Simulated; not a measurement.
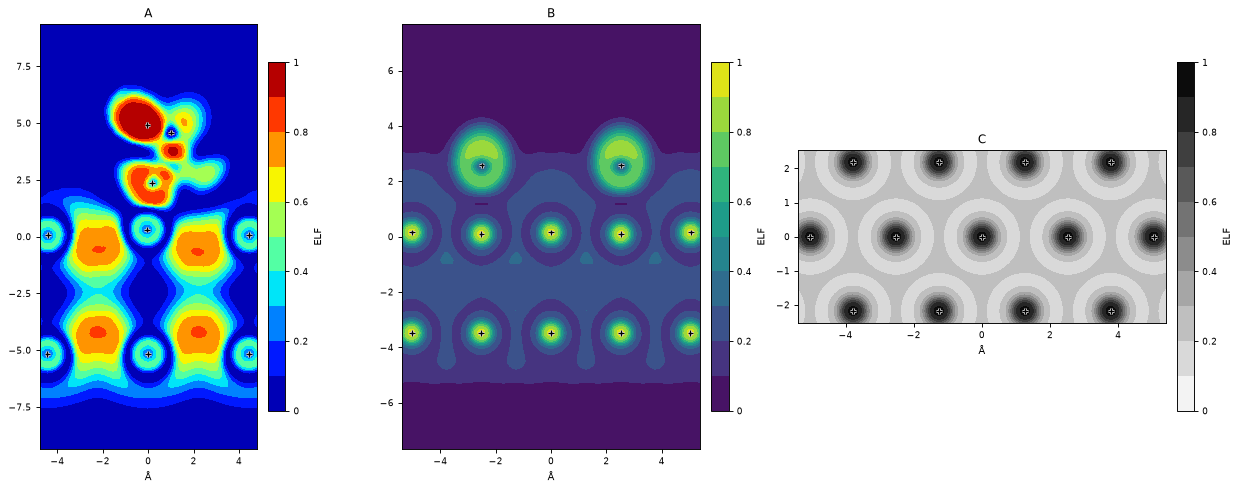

The electron localisation function of 3 systems, each on a plane through atoms (crosses mark nuclei in the plane).

Level of theory: DFT PBE+D3(BJ), scalar-relativistic, plane waves, PAW.

System 1: Cu$_{16}$O$_{3}$ (slab), the (100) plane of the calculation cell, a cut from vacuum to vacuum. Computed without spin polarisation.

System 2: Mg$_{8}$Si$_{4}$H$_{2}$CO (slab), the (100) plane of the calculation cell, a cut from vacuum to vacuum. Relaxed with some atoms held in place (force components of up to 0.6 eV/Å remain on those).

```yaml
crystal:
  lattice:
    - [8.87230, 0.00000, 0.00000]
    - [-4.43615, 7.68364, 0.00000]
    - [0.00000, 0.00000, 26.67455]
  atoms:
    - { symbol: Mg, position: [0.50000, 0.50000, 0.29991] }
    - { symbol: Mg, position: [0.50000, 0.00000, 0.29991] }
    - { symbol: Mg, position: [0.00000, 0.50000, 0.29991] }
    - { symbol: Mg, position: [0.00000, 0.00000, 0.29991] }
    - { symbol: Si, position: [0.33333, 0.16667, 0.33386] }
    - { symbol: Si, position: [0.33333, 0.66667, 0.33386] }
    - { symbol: Si, position: [0.83333, 0.16667, 0.33386] }
    - { symbol: Si, position: [0.83333, 0.66667, 0.33386] }
    - { symbol: Mg, position: [0.66667, 0.33333, 0.36781] }
    - { symbol: Mg, position: [0.66667, 0.83333, 0.36781] }
    - { symbol: Mg, position: [0.16667, 0.33333, 0.36781] }
    - { symbol: Mg, position: [0.16667, 0.83333, 0.36781] }
    - { symbol: Mg, position: [0.83401, 0.66312, 0.43551] }
    - { symbol: Mg, position: [0.83544, 0.17121, 0.43492] }
    - { symbol: Mg, position: [0.32933, 0.66325, 0.43551] }
    - { symbol: Mg, position: [0.33421, 0.16820, 0.43489] }
    - { symbol: Si, position: [0.66664, 0.33340, 0.47138] }
    - { symbol: Si, position: [0.66628, 0.83252, 0.47180] }
    - { symbol: Si, position: [0.16679, 0.33357, 0.47141] }
    - { symbol: Si, position: [0.16661, 0.83305, 0.47211] }
    - { symbol: Mg, position: [0.99713, 0.49359, 0.50487] }
    - { symbol: Mg, position: [0.99935, 0.00206, 0.49545] }
    - { symbol: Mg, position: [0.49942, 0.49877, 0.49688] }
    - { symbol: Mg, position: [0.50234, 0.00177, 0.49569] }
    - { symbol: C, position: [0.01219, 0.61996, 0.66499] }
    - { symbol: C, position: [0.04914, 0.64539, 0.60982] }
    - { symbol: O, position: [0.13233, 0.80926, 0.59536] }
    - { symbol: O, position: [0.00036, 0.51948, 0.58107] }
    - { symbol: H, position: [0.01079, 0.50173, 0.67741] }
    - { symbol: H, position: [0.10620, 0.73353, 0.68642] }
    - { symbol: H, position: [0.88174, 0.60209, 0.67136] }
    - { symbol: H, position: [0.14670, 0.81725, 0.55643] }
```

System 3: Cu, the (111) plane of the conventional cell. Space group Fm-3m; computed without spin polarisation.

```
Cu
1.0
     3.56337    0.00000    0.00000
     0.00000    3.56337    0.00000
     0.00000    0.00000    3.56337
Cu
4
Direct
  0.00000 0.00000 0.00000
  0.50000 0.50000 0.00000
  0.50000 0.00000 0.50000
  0.00000 0.50000 0.50000
```

Match each panel to its system.

Panel A is system 2, Mg$_{8}$Si$_{4}$H$_{2}$CO: the plane holds Mg, C, O and H. C–H (1.09 Å): the ELF climbs to about 1 towards the hydrogen, as it does in any bond to H (an ordinary covalent bond to hydrogen). Panel B is system 1, Cu$_{16}$O$_{3}$: the plane holds Cu and O. Panel C is system 3, Cu: the plane holds Cu. Cu–Cu (2.52 Å): the ELF is about 0.20 at the midpoint; no localised pair shows between them.

Wall-clock times: PBE+D3(BJ) cell relaxation, 3.8 s on 8 threads; PBE+D3(BJ) relaxation (2 runs, 19 to 32 atoms), 5.1 to 14 min each on 4 threads. They ran on various AMD EPYC and Intel Xeon processors. Launch command of the longest: `dft run input.yaml --threads 4 --pin off --max-ram 12288MiB --backend cpu --events-out ev --progress --plain --runs-dir out`. The times give a sense of scale, and aren't a controlled comparison. The hosts were shared with other jobs. The program was a development build.
